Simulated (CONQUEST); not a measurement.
Single-point calculation at one volume of an equation of state, with input and output: SiC

System: SiC (4 atoms in the cell).
Method: Kohn-Sham DFT of a periodic cell, PBEsol, PseudoDojo NC PBEsol, no spin polarisation (CONQUEST 1.3).

The structure derives from an entry of the Crystallography Open Database. It belongs to a series of runs on one base structure; here: volume scaled by 1.04.

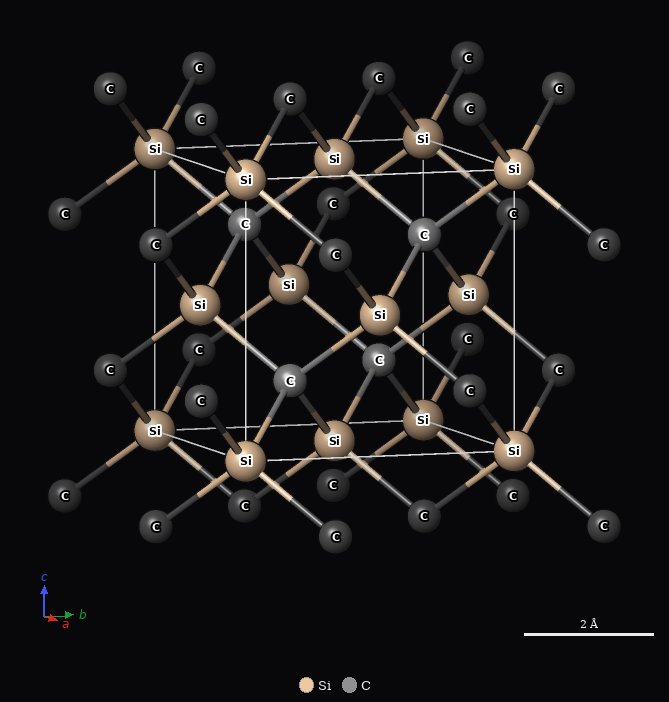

**Figure 1.** The structure (ball-and-stick view of the cell 2 times as large as that of the calculation, set on its symmetry axes, seen slightly off an axis; neighbours outside the cell are drawn fainter). An atom can appear more than once, as a periodic image.

## Summary

```json
{"quantity": "outcome", "value": "converged"}
{"quantity": "space group (tolerance 0.01 Å)", "value": "F-43m (216)"}
{"quantity": "electrons treated", "value": "16"}
{"quantity": "free energy", "value": "−557.4356 eV"}
{"quantity": "gap on the k-point mesh", "value": "1.23 eV"}
{"quantity": "pressure", "value": "−5.19 GPa"}
{"quantity": "largest force (length of the vector)", "value": "under 0.001 eV/Å"}
{"quantity": "hardware", "value": "1 thread of AMD EPYC (Zen 3), 32 GiB of memory available, shared host"}
{"quantity": "wall time", "value": "1.8 min"}
{"quantity": "peak memory", "value": "0.52 GiB"}
```

## Notes

The cell is under a tension of 5.2 GPa at this level, so it is not at its equilibrium volume.

## The input
```
IO.Title SiC
IO.Coordinates coords.dat
IO.FractionalAtomicCoords T
IO.Iprint 2
IO.Iprint_init 1
General.NumberOfSpecies 2
General.PseudopotentialType hamann
AtomMove.TypeOfRun static
AtomMove.FullStress T
Grid.PointsAlongX 32
Grid.PointsAlongY 32
Grid.PointsAlongZ 48
DM.SolutionMethod diagon
Diag.MPMesh T
Diag.GammaCentred T
Diag.MPMeshX 9
Diag.MPMeshY 9
Diag.MPMeshZ 6
Diag.kT 0.00183747
minE.SCTolerance 1e-6
SC.MaxIters 100
IO.AtomChargeOutput T
%block ChemicalSpeciesLabel
1 28.090 Si
2 12.010 C
%endblock
```

Command:
```bash
OMP_NUM_THREADS=1 Conquest
```

## What the program printed
```
Simulation cell dimensions:     5.9000 a0 x     5.9000 a0 x     8.3438 a0

      Atomic coordinates (a0)
         Atom         X         Y         Z  Species
            1    0.0000    0.0000    0.0000        1
            2    2.9500    2.9500    4.1719        1
            3    0.0000    2.9500    2.0859        2
            4    2.9500    0.0000    6.2578        2

         Monkhorst-Pack mesh:   9 x   9 x   6 gamma-centred
        This calculation includes non-local pseudopotentials,
         with a maximum core radius of      7.03599865

    Job title: SiC
    Job to be run: static calculation

    Ground state search:
      Support functions represented with PAO basis
      1:1 PAO to SF mapping
      Non-spin-polarised electrons
      Solving for the K matrix using diagonalisation
      Using Fermi-Dirac smearing

    Integration grid size:     32 x   32 x   48

    Integration grid spacing:  0.184 a0 x 0.184 a0 x 0.174 a0

    Number of species:  2
    --------------------------------------------------------
    |   #  mass (au)  Charge (e)  SF Rad (a0)  NSF  Label  |
    --------------------------------------------------------
    |   1     28.090       4.000        7.375   13  Si     |
    |   2     12.010       4.000        6.453   13  C      |
    --------------------------------------------------------
          SCF tolerance:                 0.00000100
          SCF iterations:               100

    LibXC version:  6. 2. 2
    Using the GGA functional Perdew, Burke & Ernzerhof SOL
    Using the GGA functional Perdew, Burke & Ernzerhof SOL

           radial cut-off to be used is taken to be max PAO cut-off radius for this species:    7.035999

           greatest ang. mom. for making density from PAOs:  2

           radial cut-off to be used is taken to be max PAO cut-off radius for this species:    6.247137

           greatest ang. mom. for making density from PAOs:  2
    Minimum blocs/proc is      768. Maximum blocs/proc is      768
    set_atom_dens: In set_atomic_density, electrons :      16.000000000000
 matrix_size & matrix_size_padH =           52          52

    Screened ion int: energy:     -12.847920549058 Ha

    new_SC_potl: Starting.  Tolerance:  0.10000E-05

    PulayMixSC: Starting Pulay mixing, A_up =  0.500 A_dn =  0.500
    PulayMixSC: Spin non-polarised calculation.
          Harris-Foulkes Energy            :       -20.601203399909643 Ha
          (TS=0 as O(N) or entropic contribution is negligible)
          DFT Total Energy                 :       -20.328875881609761 Ha
          Total number of electrons        :        16.000000000000426
    PulayMixSC: Pulay iteration     1 residual:              0.15037E-01
          Harris-Foulkes Energy            :       -20.491898041798773 Ha
          GroundState Energy (E-(1/2)TS)   :       -20.491898052004153 Ha
          Free Energy (E-TS)               :       -20.491898062209533 Ha
          DFT Total Energy                 :       -20.477913906958278 Ha
          Total number of electrons        :        16.000009253875223
    PulayMixSC: Pulay iteration     2 residual:              0.50386E-02
          Harris-Foulkes Energy            :       -20.485780959502414 Ha
          (TS=0 as O(N) or entropic contribution is negligible)
          DFT Total Energy                 :       -20.485340177660184 Ha
          Total number of electrons        :        16.000011944015345
    PulayMixSC: Pulay iteration     3 residual:              0.18429E-02
          Harris-Foulkes Energy            :       -20.485384013371615 Ha
          (TS=0 as O(N) or entropic contribution is negligible)
          DFT Total Energy                 :       -20.485377838956445 Ha
          Total number of electrons        :        16.000016475720056
    PulayMixSC: Pulay iteration     4 residual:              0.85661E-04
          Harris-Foulkes Energy            :       -20.485380063500102 Ha
          (TS=0 as O(N) or entropic contribution is negligible)
          DFT Total Energy                 :       -20.485379536126189 Ha
          Total number of electrons        :        16.000016483186084
    PulayMixSC: Pulay iteration     5 residual:              0.33228E-04
          Harris-Foulkes Energy            :       -20.485379808530080 Ha
          (TS=0 as O(N) or entropic contribution is negligible)
          DFT Total Energy                 :       -20.485379805264017 Ha
          Total number of electrons        :        16.000016559903639
    PulayMixSC: Pulay iteration     6 residual:              0.24744E-05
          Harris-Foulkes Energy            :       -20.485379806849465 Ha
          (TS=0 as O(N) or entropic contribution is negligible)
          DFT Total Energy                 :       -20.485379806746451 Ha
          Total number of electrons        :        16.000016567185590
    PulayMixSC: Pulay iteration     7 residual:              0.37103E-06
    PulayMixSC: Reached SCF tolerance of  0.37103E-06 after      7 iterations
      | Number of electrons      =        16.000017
      |* band energy as 2Tr[K.H] =        -7.539386042621322 Ha
      |  screened ion-ion energy =       -12.847920549058356 Ha
      |  Ha correction           =        -0.720862328642591 Ha
      |  XC correction           =         0.622793845447570 Ha
      |* Harris-Foulkes energy   =       -20.485379806849465 Ha
      |* DFT total energy        =       -20.485379806746451 Ha
      |  estimated accuracy      =        -0.000000000103014 Ha

    force: Forces on atoms (Ha/a0)
    force:  Atom   X              Y              Z
    force:     1   0.0000000000   0.0000000000  -0.0000000000
    force:     2   0.0000000000  -0.0000000000  -0.0000000000
    force:     3  -0.0000000000   0.0000000000   0.0000000000
    force:     4   0.0000000000   0.0000000000  -0.0000000000

    force: Maximum force :        0.00000000(Ha/a0) on atom         3 in z direction
    force: Force Residual:        0.00000000 Ha/a0
    force: Total stress:          5.11234314     0.00000000     0.00000000 GPa
                             0.00000000     5.11234314     0.00000000
                             0.00000000     0.00000000     5.34530980
    force: Average pressure:     -5.18999869 GPa

    force: Finished force
    get_E_and_F: Change in energy during last step of electronic optimisation:  0.16806E-08

    BIBLIOGRAPHY: Please consider citing the following references in the conquest.bib file

    CONQUEST:         Bowler2002pt, Miyazaki2004, Nakata2020
    Basis:            Bowler2019
    DM:               Bowler:2006xr
    Pseudopotentials: Hamann2013, Bowler2019
    XC references from LibXC:
```

## File coords.dat
```
    5.8999573857     0.0000000000     0.0000000000
    0.0000000000     5.8999573857     0.0000000000
    0.0000000000     0.0000000000     8.3437997533
4
  0.0000000000   0.0000000000   0.0000000000 1 T T T
  0.5000000000   0.5000000000   0.5000000000 1 T T T
  0.0000000000   0.5000000000   0.2500000000 2 T T T
  0.5000000000   0.0000000000   0.7500000000 2 T T T
```
